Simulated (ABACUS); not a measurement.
Run report: GaP, band-structure run (part 1 of 2)

- system: GaP (F-43m, 2 atoms in the cell)
- method: Kohn-Sham DFT of a periodic cell, HLE16, GBRV ultrasoft 1.5 PBE, no spin polarisation (ABACUS 3.10.1)

The structure derives from an entry of the Crystallography Open Database.

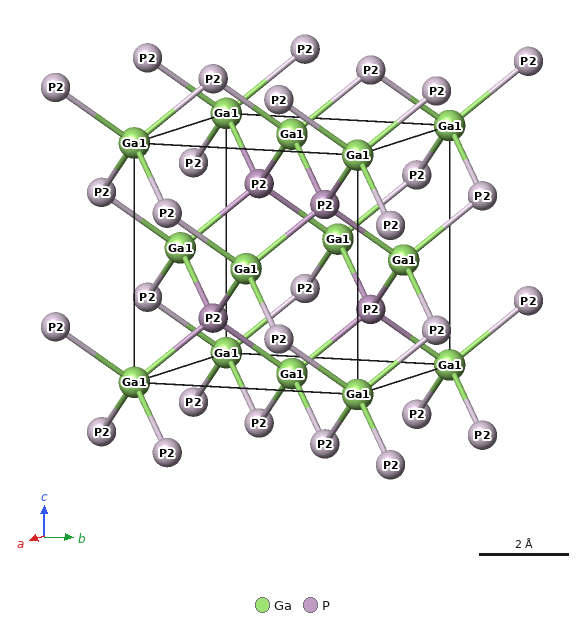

Fig. 1: The input geometry (ball-and-stick view of the cell 4 times as large as that of the calculation, set on its symmetry axes, seen slightly off an axis; neighbours outside the cell are drawn fainter; atoms are numbered from 1 in the order of the input).

## Key numbers

```csv
quantity,value
outcome,converged
space group (tolerance 0.01 Å),F-43m (216)
electrons treated,24
free energy,−6051.4846 eV
Fermi energy of the self-consistent step,6.485 eV
gap on the k-point mesh,2.37 eV
pressure,−10.76 GPa
largest force (length of the vector),under 0.001 eV/Å
hardware,"4 threads of Intel Xeon @ 2.50GHz (Skylake/Cascade Lake), 12 GiB of memory available, shared host"
```

## Notes

The cell is under a tension of 10.8 GPa at this level, so it is not at its equilibrium volume.

## The input
```
INPUT_PARAMETERS
suffix              GaP
calculation         scf
basis_type          pw
pseudo_dir          ./
latname             fcc
symmetry            1
dft_functional      GGA_XC_HLE16
ecutwfc             40
pseudo_rcut         10
nspin               1
nbands              22
ks_solver           dav
smearing_method     fd
smearing_sigma      0.00367493
scf_thr             1e-08
scf_nmax            100
mixing_type         broyden
mixing_beta         0.7
cal_force           1
cal_stress          1
ecutrho             320
out_chg             1
kpar                4
```

## File STRU
```
ATOMIC_SPECIES
Ga 69.7230 ga_pbe_v1.4.uspp.F.UPF
P 30.9738 p_pbe_v1.5.uspp.F.UPF

LATTICE_CONSTANT
10.2999522423

ATOMIC_POSITIONS
Direct

Ga
0.0
1
0.0000000000 0.0000000000 0.0000000000 1 1 1

P
0.0
1
0.2500000000 0.2500000000 0.2500000000 1 1 1
```

## File KPT
```
K_POINTS
0
Gamma
6 6 6 0 0 0
```

Launched with:
```bash
OMP_NUM_THREADS=1 mpirun -np 4 abacus > log
```

## The program's output
```
ABACUS v3.10.1

               Atomic-orbital Based Ab-initio Computation at UStc

 ------------------------------------------------------------------------------------

 READING GENERAL INFORMATION
                           global_out_dir = OUT.GaP/
                           global_in_card = INPUT
                               pseudo_dir = ./
                              orbital_dir =
                                    DSIZE = 4
                                    GSIZE = 1

 READING UNITCELL INFORMATION
                                    ntype = 2
                  lattice constant (Bohr) = 10.3
              lattice constant (Angstrom) = 5.4505

 READING ATOM TYPE 1
                               atom label = Ga
                      L=0, number of zeta = 1
                      L=1, number of zeta = 1
                      L=2, number of zeta = 1
             number of atom for this type = 1

 READING ATOM TYPE 2
                               atom label = P
                      L=0, number of zeta = 1
                      L=1, number of zeta = 1
                      L=2, number of zeta = 1
             number of atom for this type = 1

                        TOTAL ATOM NUMBER = 2
DIRECT COORDINATES
    atom                   x                   y                   z     mag                  vx                  vy                  vz
taud_Ga1            0.0000000000        0.0000000000        0.0000000000  0.0000        0.0000000000        0.0000000000        0.0000000000
taud_P1            0.2500000000        0.2500000000        0.2500000000  0.0000        0.0000000000        0.0000000000        0.0000000000

                          Volume (Bohr^3) = 273.178
                             Volume (A^3) = 40.4807

 Lattice vectors: (Cartesian coordinate: in unit of a_0)
                 -0.5                  +0                +0.5
                   +0                +0.5                +0.5
                 -0.5                +0.5                  +0
 Reciprocal vectors: (Cartesian coordinate: in unit of 2 pi/a_0)
                   -1                  -1                  +1
                   +1                  +1                  +1
                   -1                  +1                  -1
 The esolver type has been set to : ksdft_pw

                PAO radial cut off (Bohr) = 10

 Read in pseudopotential file is ga_pbe_v1.4.uspp.F.UPF
                     pseudopotential type = US
          exchange-correlation functional = PBE
                 nonlocal core correction = 1
                        valence electrons = 19
                                     lmax = 2
                           number of zeta = 4
                     number of projectors = 6
                           L of projector = 0
                           L of projector = 0
                           L of projector = 1
                           L of projector = 1
                           L of projector = 2
                           L of projector = 2
 XC functional updated to : GGA_XC_HLE16
          exchange-correlation functional = GGA_XC_HLE16
                PAO radial cut off (Bohr) = 10

 Read in pseudopotential file is p_pbe_v1.5.uspp.F.UPF
                     pseudopotential type = US
          exchange-correlation functional = PBE
                 nonlocal core correction = 1
                        valence electrons = 5
                                     lmax = 2
                           number of zeta = 2
                     number of projectors = 6
                           L of projector = 0
                           L of projector = 0
                           L of projector = 1
                           L of projector = 1
                           L of projector = 2
                           L of projector = 2
 XC functional updated to : GGA_XC_HLE16
          exchange-correlation functional = GGA_XC_HLE16
     initial pseudo atomic orbital number = 16

 SETUP THE ELECTRONS NUMBER
            electron number of element Ga = 19
      total electron number of element Ga = 19
             electron number of element P = 5
       total electron number of element P = 5
            AUTOSET number of electrons:  = 24
                           occupied bands = 12
                                   NBANDS = 22
                                   NLOCAL = 18

%%%%%%%%%%%%%%%%%%%%%%%%%%%%%%%%%%%%%%%%%%%%%%%%%%%%%%%%%%%%%%%%%%%%%%%%%%%%%%%%%%%%%%%%%%%%%%%%%%%%%%%%%%
 Warning: the number of valence electrons in pseudopotential > 3 for Ga: [Ar] 3d10 4s2 4p1
 Pseudopotentials with additional electrons can yield (more) accurate outcomes, but may be less efficient.
 If you're confident that your chosen pseudopotential is appropriate, you can safely ignore this warning.
%%%%%%%%%%%%%%%%%%%%%%%%%%%%%%%%%%%%%%%%%%%%%%%%%%%%%%%%%%%%%%%%%%%%%%%%%%%%%%%%%%%%%%%%%%%%%%%%%%%%%%%%%%

 SETUP THE PLANE WAVE BASIS
 energy cutoff for charge/potential (unit:Ry) = 160
            fft grid for charge/potential = [ 30, 30, 30 ]
                        fft grid division = [ 1, 1, 1 ]
        big fft grid for charge/potential = [ 45, 45, 45 ]
                                     nbxx = 91125
                                     nrxx = 27000

 SETUP PLANE WAVES FOR CHARGE/POTENTIAL
                    number of plane waves = 9377
                         number of sticks = 583

 PARALLEL PW FOR CHARGE/POTENTIAL
     PROC   COLUMNS(POT)             PW
        1            583           9377
 --------------- sum -------------------
        1            583           9377
                            number of |g| = 146
                                  max |g| = 428
                                  min |g| = 0

 energy cutoff for dense charge/potential (unit:Ry) = 320
      fft grid for dense charge/potential = [ 45, 45, 45 ]
                                     nrxx = 91125

 SETUP PLANE WAVES FOR dense CHARGE/POTENTIAL
                    number of plane waves = 26469
                         number of sticks = 1159

 PARALLEL PW FOR dense CHARGE/POTENTIAL
     PROC   COLUMNS(POT)             PW
        1           1159          26469
 --------------- sum -------------------
        1           1159          26469
                            number of |g| = 290
                                  max |g| = 859
                                  min |g| = 0

----------- Double Check Mixing Parameters Begin ------------
mixing_type: broyden
mixing_beta: 0.7
mixing_gg0: 1
mixing_gg0_min: 0.1
mixing_ndim: 8
----------- Double Check Mixing Parameters End ------------

 LATTICE VECTORS: (CARTESIAN COORDINATE: IN UNIT OF A0)
                 -0.5                  +0                +0.5
                   +0                +0.5                +0.5
                 -0.5                +0.5                  +0
                       right hand lattice = 1
                                   NORM_A = 0.707107
                                   NORM_B = 0.707107
                                   NORM_C = 0.707107
                           ALPHA (DEGREE) = 60
                           BETA  (DEGREE) = 60
                           GAMMA (DEGREE) = 60

 The lattice vectors have been changed (STRU_SIMPLE.cif)

(for optimal symmetric configuration:)
                             BRAVAIS TYPE = 3
                     BRAVAIS LATTICE NAME = 03. Cubic F (face-centered)
                                    ibrav = 3
                                    IBRAV = 3
                                  BRAVAIS = FACE CENTERED CUBIC
                       LATTICE CONSTANT A = 1
Original cell was already a primitive cell.
                        ROTATION MATRICES = 48
              PURE POINT GROUP OPERATIONS = 24
                   SPACE GROUP OPERATIONS = 24
                                       C2 = 3
                                       C3 = 8
                                       C4 = 0
                                       C6 = 0
                                       S1 = 6
                                       S3 = 0
                                       S4 = 6
                                       S6 = 0
                              POINT GROUP = T_d
                                       C2 = 3
                                       C3 = 8
                                       C4 = 0
                                       C6 = 0
                                       S1 = 6
                                       S3 = 0
                                       S4 = 6
                                       S6 = 0
               POINT GROUP IN SPACE GROUP = T_d

 SETUP K-POINTS
                                    nspin = 1
                   Input type of k points = Monkhorst-Pack(Gamma)
                                   nkstot = 216
                       right hand lattice = 1
(for reciprocal lattice: )
                             BRAVAIS TYPE = 2
                     BRAVAIS LATTICE NAME = 02. Cubic I (body-centered)
                                    ibrav = 2
                       right hand lattice = 1
(for k-lattice: )
                             BRAVAIS TYPE = 2
                     BRAVAIS LATTICE NAME = 02. Cubic I (body-centered)
                                    ibrav = 2
                       right hand lattice = 1
                        ROTATION MATRICES = 48
                               nkstot_ibz = 16
K-POINTS REDUCTION ACCORDING TO SYMMETRY
     IBZ    DIRECT_X    DIRECT_Y    DIRECT_Z  WEIGHT  ibz2bz
       1  0.00000000  0.00000000  0.00000000  0.0046       0
       2  0.16666667  0.16666667  0.16666667  0.0370       1
       3  0.33333333  0.33333333  0.33333333  0.0370       2
       4  0.50000000  0.50000000  0.50000000  0.0185       3
       5  0.16666667  0.16666667  0.00000000  0.0278       7
       6  0.33333333  0.33333333  0.16666667  0.1111       8
       7  0.50000000  0.50000000  0.33333333  0.1111       9
       8  0.50000000  0.33333333  0.33333333  0.1111      10
       9  0.33333333  0.16666667  0.16666667  0.0556      11
      10  0.33333333  0.33333333  0.00000000  0.0278      14
      11  0.50000000  0.50000000  0.16666667  0.1111      15
      12 -0.33333333  0.33333333  0.33333333  0.0556      16
      13  0.50000000  0.50000000  0.00000000  0.0139      21
      14  0.50000000  0.33333333  0.16666667  0.1111      51
      15  0.50000000  0.33333333 -0.33333333  0.1111      52
      16  0.50000000  0.33333333 -0.16666667  0.0556      58

                               nkstot now = 16
[... K-POINTS DIRECT COORDINATES: 16 rows ...]

           k-point number in this process = 4
       minimum distributed K point number = 4
[... stars of the k points ...]

[... K-POINTS CARTESIAN COORDINATES: 4 rows ...]

[... K-POINTS DIRECT COORDINATES: 4 rows ...]

 SETUP PLANE WAVES FOR WAVE FUNCTIONS
     energy cutoff for wavefunc (unit:Ry) = 40
              fft grid for wave functions = [ 30, 30, 30 ]
                    number of plane waves = 1459
                         number of sticks = 163

 PARALLEL PW FOR WAVE FUNCTIONS
     PROC   COLUMNS(POT)             PW
        1            163           1459
 --------------- sum -------------------
        1            163           1459

 SETUP NONLOCAL PSEUDOPOTENTIALS IN PLANE WAVE BASIS
 Ga non-local projectors:
 projector 1 L=0
 projector 2 L=0
 projector 3 L=1
 projector 4 L=1
 projector 5 L=2
 projector 6 L=2
 P non-local projectors:
 projector 1 L=0
 projector 2 L=0
 projector 3 L=1
 projector 4 L=1
 projector 5 L=2
 projector 6 L=2
      TOTAL NUMBER OF NONLOCAL PROJECTORS = 36

 Init Non-Local PseudoPotential table :
 Init Non-Local-Pseudopotential done.

                                     npwx = 1211

 Make real space PAO into reciprocal space.
       max mesh points in Pseudopotential = 721
     dq(describe PAO in reciprocal space) = 0.01
                                    max q = 763

 number of pseudo atomic orbitals for Ga is 4
WARNING: norm of atomic wavefunction # 4 of atomic type Ga is 0.999965, renormalized

 number of pseudo atomic orbitals for P is 2
WARNING: norm of atomic wavefunction # 2 of atomic type P is 0.999973, renormalized

 -------------------------------------------
 SELF-CONSISTENT
 -------------------------------------------
                                 init_chg = atomic

 PW ALGORITHM --------------- ION=   1  ELEC=   1--------------------------------

 Density error is 1.38833316887
                          Error Threshold = 0.01
```
